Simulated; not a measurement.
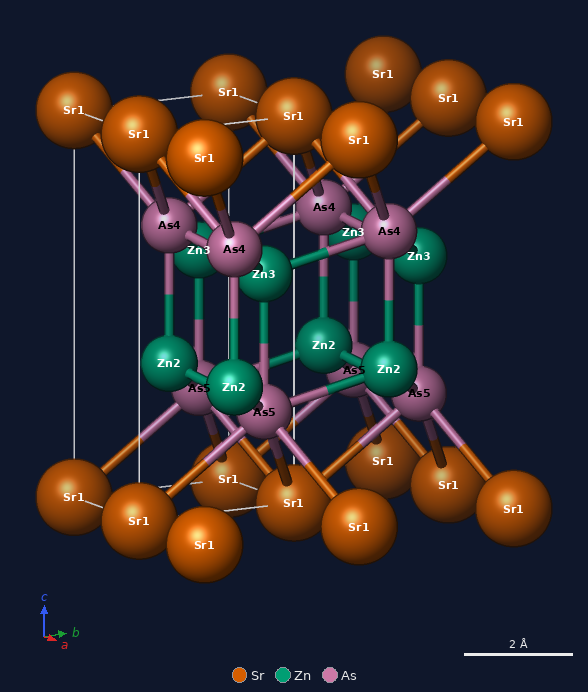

The starting point is solid SrZn$_{2}$As$_{2}$ (built on the database structure type) at its r2SCAN-relaxed geometry. The picture is a ball-and-stick view of the cell of the calculation, repeated 2 × 2 × 1 with one cell outlined, seen slightly off an axis.

Method: DFT, r2SCAN, plane waves, PAW. Settings: plane-wave cutoff 500 eV; k-point mesh 12 × 12 × 4; occupations fixed; no spin polarisation.

Now this is done to it. All lengths are scaled by −3.0 % (volume −8.6 %). The atoms were relaxed with r2SCAN under that strain, and this is a single point on that geometry.

Q: What does the calculation give for the changed structure?

A: Some distances before and after: As–Sr 3.136 → 3.027 Å, As–Zn 2.539 → 2.471 Å, As–Zn 2.589 → 2.538 Å. The space group stays P-3m1 (No. 164). Energy change: +37.7 meV per atom. The pressure goes from 0.0 to 6.8 GPa. The principal stresses (compression positive) are 6.5 GPa along c and 6.9 GPa across it. The forces stay under 0.01 eV/Å. The band gap: 0.72 eV before, 0.93 eV after.

Drawn alike, the variant:

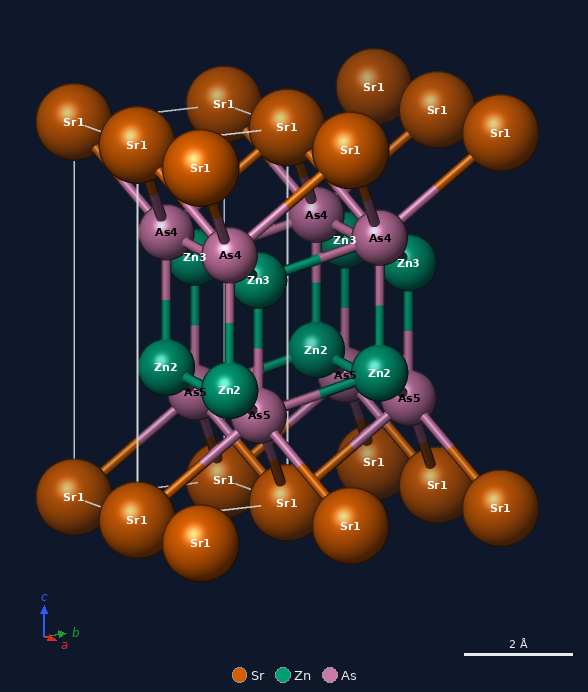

Timing: of two timed runs behind this (r2SCAN single point; inputs of 5 atoms), the shorter needed 15 s of wall time and the longer 17 s, on 4 threads of Arm Neoverse V1. Launch command: `dft run input.yaml --threads 4 --pin off --max-ram 4608MiB --backend cpu --events-out ev --progress --plain --runs-dir out`. The hosts were shared with other jobs. The program was a development build.
